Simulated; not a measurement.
## Single-point calculation of AgCl

System: AgCl (4 atoms in the cell).
Method: DFT, r2SCAN, plane waves, PAW, no spin polarisation.

The structure derives from a Materials Project entry. The geometry comes from this level: r2SCAN. Figures and captions count atoms from 1; the log counts them from 0 in places.

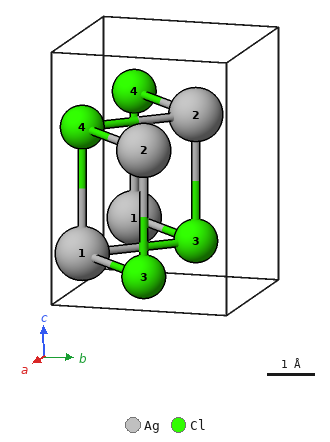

The structure as given in the input (ball-and-stick view of the cell of the calculation, repeated 2 × 1 × 1, seen slightly off an axis; atoms are numbered from 1 in the order of the input). An atom can appear more than once, as a periodic image. Near neighbours in the periodic cell (some may lie outside the picture): Ag has 6 Cl at 2.77 Å; Cl has 6 Ag at 2.77 Å.

Input
```yaml
crystal:
  lattice:
    - [3.9166762094, 0.0, 0.193645832]
    - [0.0, 3.9212466038, 0.0]
    - [-0.2730111637, 0.0, 5.5375273488]
  atoms:
    - { symbol: Ag, position: [0.2500548782, 0.25, 0.2500031853] }
    - { symbol: Ag, position: [0.7499451218, 0.75, 0.7499968147] }
    - { symbol: Cl, position: [0.7500376905, 0.75, 0.2499964643] }
    - { symbol: Cl, position: [0.2499623095, 0.25, 0.7500035357] }
kpoints:
  mp_grid: { grid: [4, 4, 4] }
hamiltonian:
  xc: r2scan
scf:
  occupations: { method: fixed }
  n_extra_bands: 5
output:
  forces: true
  stress: true
  eigenvalues: true
  write_density: true
  write_potential: true
  elf: true
  volumetric_format: npy
```

Launched with:
```bash
dft run input.yaml --threads 4 --pin off --max-ram 4608MiB --backend cpu --events-out ev --progress --plain --runs-dir out
```

What the program printed
```
scf.n_extra_bands = 5 over 26 filled bands (N_el = 52.0): the run solves 31 bands
Engine: dft, x86_64-unknown-linux-gnu
Pseudopotentials: kind: paw
Pseudopotential: Ag, paw, valence charge 19, recommended cutoff 500 eV (meta_gga), Ag.paw
Pseudopotential: Cl, paw, valence charge 7, recommended cutoff 500 eV (meta_gga), Cl.paw
Functional definition: r2SCAN
  parameter k0 = 0.174
  parameter k1 = 0.065
  parameter a1 = 4.9479
  exchange = r2scan_x(k0 = k0, k1 = k1, a1 = a1)
  correlation = r2scan_c
Crystal: 4 atoms, lattice volume = 85.254 Å³
Basis set: ecut = 500 eV, 2173 PW (Γ), exchange–correlation on 120×120×180 points (64 copies of the dense FFT grid, shifted against one another)
Bands: 31, of which v1, the nominal top of the filled ones, is band 26 counted from 1 (25 counted from 0)
Symmetry: 4 space group operations
Space group: P21/m (ITA 11), of the structure as read, at distance tolerance 4.4e-5 Å
k-points: 30 of 64
Non-local potential: Ag, projectors of the file, l = 0: 3, l = 1: 2, l = 2: 2, l = 3: 1
Non-local potential: Cl, projectors of the file, l = 0: 2, l = 1: 2, l = 2: 2
PAW form: soft (Blöchl's): semilocal exchange-correlation on the pseudo side does not see the compensation charge
PAW frozen core: Ag, regenerated for the run's functional (the file was generated under x = pbe(κ = 0.804, μ = 0.2195149727645171), c = pbe(β = 0.06672455060314922))
PAW frozen core: Cl, regenerated for the run's functional (the file was generated under x = pbe(κ = 0.804, μ = 0.2195149727645171), c = pbe(β = 0.06672455060314922))
PAW one-centre angular grid: Ag, 590 points (default); XC on 160 Gauss nodes
PAW one-centre angular grid: Cl, 302 points (default); XC on 160 Gauss nodes
Initial density: superposition of atomic densities (neutral atoms: chi_scale 0, normalization atom), corrected by the library's trained network
Initial wavefunctions: pseudopotential atomic-orbital guess
Functional: x = r2scan, c = r2scan; τ floored in thin density (d = 2e-4 eV/Å³)
SCF iter   1: F=—  HF=-17377.484435 eV  |F-HF|=—  |Δ(HF+E_count)|=         —  Δρ=7.86e-3  dr2=3.80e-2  dr2_τ=1.07e-2  ethr=1.77e-3  ⟨swp⟩=4.8  Hψ=2987  notcnv=0  defer=86
preconditioner: auto → Resta (q_TF=auto, 2.512 Å⁻¹)  ε∞=6.2  [insulator: Δε(μ)=1.519 eV  Ē_g=10.574 eV  n_scr=20 (ndim 8)  ℏωp=24.1 eV  f_vac=0.033  ε∞_Penn≈6.2]
SCF iter   2: F=—  HF=-17377.486856 eV  |F-HF|=—  |Δ(HF+E_count)|=   2.42e-3  Δρ=4.07e-3  dr2=6.69e-3  dr2_τ=1.26e-3  ethr=7.30e-5  ⟨swp⟩=2.8  Hψ=1540  notcnv=0  defer=90
SCF iter   3: F=—  HF=-17377.487322 eV  |F-HF|=—  |Δ(HF+E_count)|=   4.66e-4  Δρ=1.25e-3  dr2=8.26e-4  dr2_τ=5.75e-5  ethr=1.29e-5  ⟨swp⟩=2.3  Hψ=992  notcnv=0  defer=90
SCF iter   4: F=—  HF=-17377.487379 eV  |F-HF|=—  |Δ(HF+E_count)|=   5.70e-5  Δρ=2.02e-4  dr2=2.93e-5  dr2_τ=2.01e-6  ethr=1.59e-6  ⟨swp⟩=2.5  Hψ=1560  notcnv=0  defer=88
SCF iter   5: F=—  HF=-17377.487385 eV  |F-HF|=—  |Δ(HF+E_count)|=   5.19e-6  Δρ=4.47e-5  dr2=1.64e-6  dr2_τ=1.01e-7  ethr=5.63e-8  ⟨swp⟩=2.1  Hψ=1394  notcnv=0  defer=30
SCF iter   6: F=-17377.487385 eV  HF=-17377.487385 eV  |F-HF|=1.50e-8  |Δ(HF+E_count)|=   2.55e-7  Δρ=1.02e-5  dr2=9.30e-8  dr2_τ=9.42e-9  ethr=1.92e-10  ⟨swp⟩=11.9  Hψ=7621  notcnv=0
SCF 1 converged in 6 iterations: F = -17377.487385 eV  dr2 = 9.30e-8
  greatest PAW one-centre occupation: 1.003 electrons in one spin orbital (limit 2), on the Ag atom at site 1 (counted from 0), in its partial waves of l = 1
```

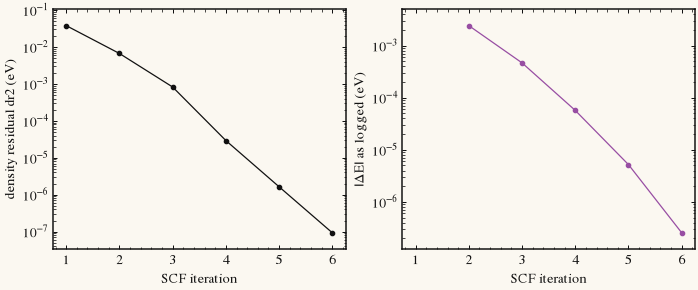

Convergence of the self-consistent field: density residual dr2 and size of the energy change against the SCF iteration. The residual falls at every step.

```
SCF converged after 6 iterations
Free energy (F): -17377.487385 eV
Harris-Foulkes:  -17377.487385 eV  (|F-HF|=1.50e-8)
Internal energy: -17377.487385 eV  (E = F + TS)
E sigma→0 (E₀):  -17377.487385 eV
Fermi energy:    7.802925 eV
--- Per-component energies (eV) ---
  E_band       = -764.093683
  E_kinetic    = 1379.310142
  E_local      = -6429.099542  (includes V_loc(G=0)·N_el)
  E_nonlocal   = 228.525760
  E_hartree    = 2825.931412
  E_xc         = -560.877271
  E_vxc        = -788.223672  (∫ρ·V_xc dr)
  E_paw        = -9185.829699  (= ΣΔE_a)
  E_vpaw       = -857.426407  (= ΣTr[D̂ρ^β])
  E_aug_tail   = 0.000234  (compensation charges beyond the density's cutoff)
  E_vtau       = 50.968631  (kinetic-family band-sum trace: ∫τ·v_τ [+ j·A + Jᵃ·Aᵃ] dr)
  E_ewald      = -5634.156987
  E_core_change = -1.291435  (= ΣΔE_core)
  E_smearing   = -0.000000  (= −TS)
  E_closure    = -0.000000  (closes the sum)
  Σ components = -17377.487385   (vs F -17377.487385, Δ=0.00e0)
--- Forces (eV/Å), atoms counted from 1 ---
  atom   1  Ag    -0.00009035     0.00000000    -0.00000711
  atom   2  Ag     0.00009035    -0.00000000     0.00000711
  atom   3  Cl    -0.00001227     0.00000000     0.00004666
  atom   4  Cl     0.00001227    -0.00000000    -0.00004666
  max |Σ_I F_I| component: 1.19e-20 eV/Å
--- Stress (GPa, compression-positive) ---
        0.083599       0.000000       0.005664
        0.000000       0.084484      -0.000000
        0.005664      -0.000000      -0.046596
  P = ⅓ Tr σ = 0.0405 GPa (0.405 kbar)
--- Band table (eV; the first three rows and the last of 30) ---
  k-point 0: bands = ["-84.2746", "-84.2744", "-46.9644", "-46.9620", "-46.9619", "-46.9618", "-46.9608", "-46.9608", "-7.9687", "-7.5151", "3.3900", "4.6586", "4.6590", "5.0285", "5.3449", "5.3450", "5.3461", "5.3940", "5.3957", "5.3959", "5.4008", "5.4017", "5.5846", "5.8173", "5.8173", "5.9360", "9.2767", "10.7687", "16.1039", "17.0993", "18.9983"]
  k-point 1: bands = ["-84.2745", "-84.2745", "-46.9641", "-46.9622", "-46.9618", "-46.9618", "-46.9610", "-46.9610", "-7.8909", "-7.5680", "3.1766", "4.0978", "4.6278", "4.6281", "4.9350", "4.9351", "5.0744", "5.2990", "5.4282", "5.5575", "5.8048", "5.8049", "5.9219", "5.9219", "6.2838", "6.2933", "10.2303", "11.2810", "16.2957", "16.3484", "17.9438"]
  k-point 2: bands = ["-84.2745", "-84.2745", "-46.9631", "-46.9631", "-46.9614", "-46.9614", "-46.9614", "-46.9614", "-7.7170", "-7.7170", "3.2565", "3.2565", "4.6761", "4.6762", "4.6763", "4.6764", "5.1862", "5.1862", "5.4926", "5.4926", "6.0056", "6.0056", "6.0056", "6.0057", "6.5336", "6.5337", "11.7555", "11.7556", "15.8436", "15.8439", "16.8957"]
  k-point 29: bands = ["-84.2744", "-84.2744", "-46.9630", "-46.9630", "-46.9627", "-46.9627", "-46.9627", "-46.9627", "-7.4806", "-7.4806", "3.5171", "3.5171", "3.7318", "3.7318", "3.7320", "3.7320", "5.7881", "5.7881", "5.7882", "5.7882", "5.8181", "5.8181", "5.8475", "5.8475", "6.6628", "6.6628", "12.5674", "12.5674", "16.1667", "16.1667", "16.1673"]
```

File v_z.tsv
```
# z_ang	v_es[eV]	v_tot[eV]
# format = dft-planar-average/11
# xc	r2scan
# density_cutoff_ev	2000
# datasets	Ag=:simpson_from_first_knot:soft:shift=0	Cl=:simpson_from_first_knot:soft:shift=0
# lattice	3.916676209	0.000000000	0.193645832
# lattice	0.000000000	3.921246604	0.000000000
# lattice	-0.273011164	0.000000000	5.537527349
# sites	4
# site	47	0.911130332	0.980311651	1.432821561
# site	47	2.732534714	2.940934953	4.298351620
# site	17	2.869402953	2.940934953	1.529603931
# site	17	0.774262093	0.980311651	4.201569250
0.000000	1.209955e1	5.545754e0
0.123206	1.199217e1	5.347749e0
0.246411	1.165844e1	4.724939e0
0.369617	1.100577e1	3.412006e0
0.492823	9.883690e0	1.283000e0
0.616028	8.198567e0	-1.546126e0
0.739234	6.050313e0	-4.872803e0
0.862439	3.752137e0	-8.310588e0
0.985645	1.632015e0	-1.145674e1
1.108851	-7.023940e-2	-1.394713e1
1.232056	-1.215155e0	-1.559648e1
1.355262	-1.721002e0	-1.631312e1
1.478468	-1.551432e0	-1.607448e1
1.601673	-7.182556e-1	-1.488361e1
1.724879	7.179798e-1	-1.279965e1
1.848084	2.652531e0	-9.945628e0
1.971290	4.897859e0	-6.602998e0
2.094496	7.165707e0	-3.169374e0
2.217701	9.111487e0	-5.183747e-2
2.340907	1.051180e1	2.442650e0
2.464113	1.138133e1	4.172751e0
2.587318	1.185667e1	5.100753e0
2.710524	1.207250e1	5.495108e0
2.833729	1.207250e1	5.495108e0
2.956935	1.185667e1	5.100753e0
3.080141	1.138133e1	4.172751e0
3.203346	1.051180e1	2.442650e0
3.326552	9.111487e0	-5.183747e-2
3.449758	7.165707e0	-3.169374e0
3.572963	4.897859e0	-6.602998e0
3.696169	2.652531e0	-9.945628e0
3.819374	7.179798e-1	-1.279965e1
3.942580	-7.182556e-1	-1.488361e1
4.065786	-1.551432e0	-1.607448e1
4.188991	-1.721002e0	-1.631312e1
4.312197	-1.215155e0	-1.559648e1
4.435403	-7.023940e-2	-1.394713e1
4.558608	1.632015e0	-1.145674e1
4.681814	3.752137e0	-8.310588e0
4.805019	6.050313e0	-4.872803e0
4.928225	8.198567e0	-1.546126e0
5.051431	9.883690e0	1.283000e0
5.174636	1.100577e1	3.412006e0
5.297842	1.165844e1	4.724939e0
5.421048	1.199217e1	5.347749e0
```

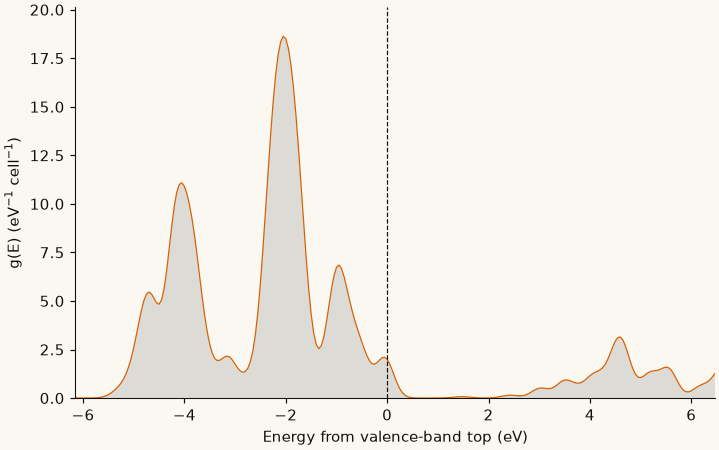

Density of states (the curve is built from the levels of the k mesh with Gaussians 0.4 eV wide, which also blur the band edges), with energies from the valence-band top. There is a gap of 1.47 eV on the k-point mesh. Small ripples come from the finite k-point mesh.

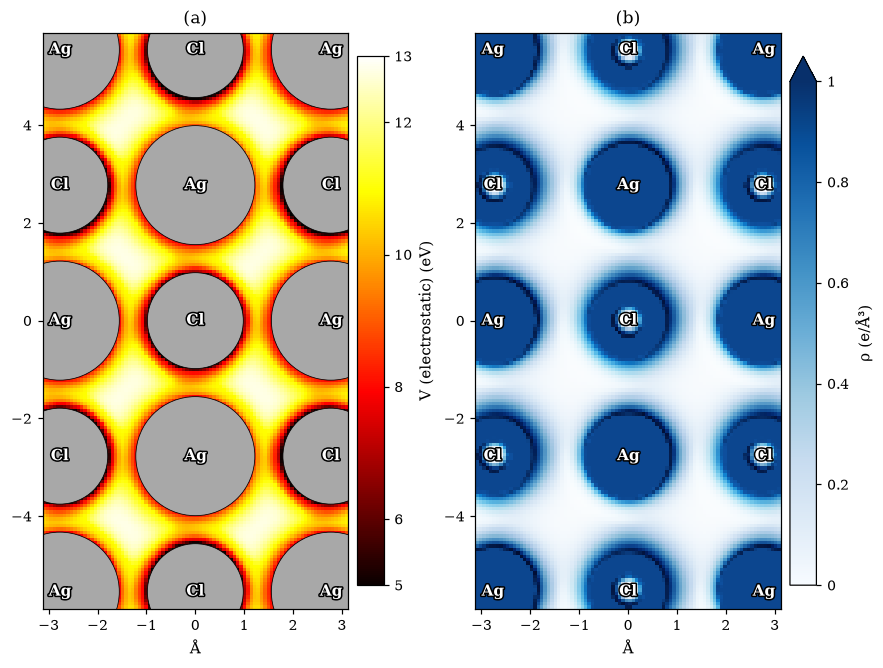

(a) electrostatic potential (local pseudopotential plus Hartree) felt by an electron; (b) valence pseudo-density on the (100) plane of the conventional cell. Grey discs, where drawn, cover atomic cores. Ag–Cl (2.77 Å): ρ is about 0.22 e/Å³ halfway. Away from the nuclei the density in this plane falls to 0.05 e/Å³ at its lowest. Outside the cores the potential energy rises away from the atoms and is highest about 1.9 Å from the nearest atoms; outside the discs it spans about 7 eV, and its zero is arbitrary. The plotted fields are those of the smooth pseudo-waves, so they aren't physical inside the PAW spheres.

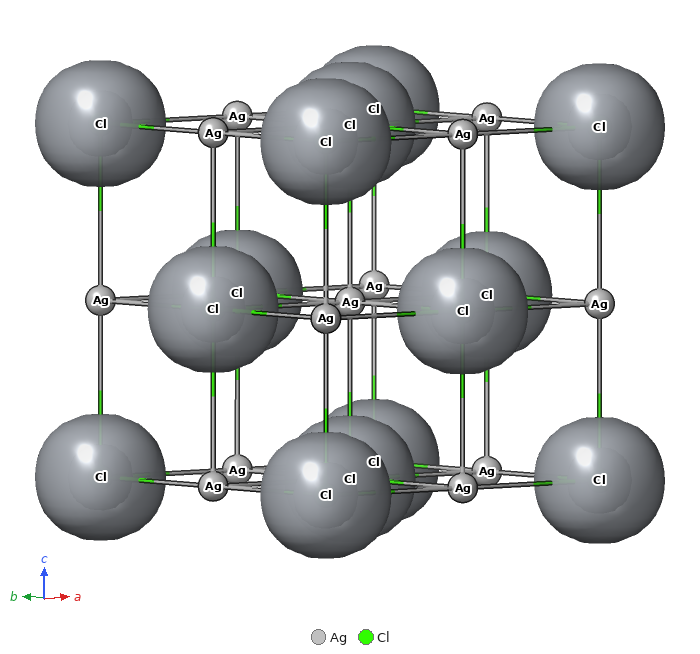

Isosurface of the ELF at 0.8 (grey), seen at an oblique angle. Core shells and regions of very low density are left out. Sticks mark near contacts. The outline is the cell set on symmetry axes.

Summary

| quantity | value |
| --- | --- |
| outcome | converged |
| space group (tolerance 0.01 Å) | Fm-3m (225) |
| electrons treated | 52 |
| free energy | −17377.4874 eV |
| Fermi energy | 7.803 eV |
| gap on the k-point mesh | 1.47 eV |
| pressure | 0.04 GPa |
| largest force (length of the vector) | under 0.001 eV/Å |
| hardware | 4 threads of Intel Xeon @ 2.50GHz (Skylake/Cascade Lake), 189 GiB of memory available, shared host |
| wall time | 6.7 s (CPU time 23 s) |
| peak memory | 0.62 GiB |
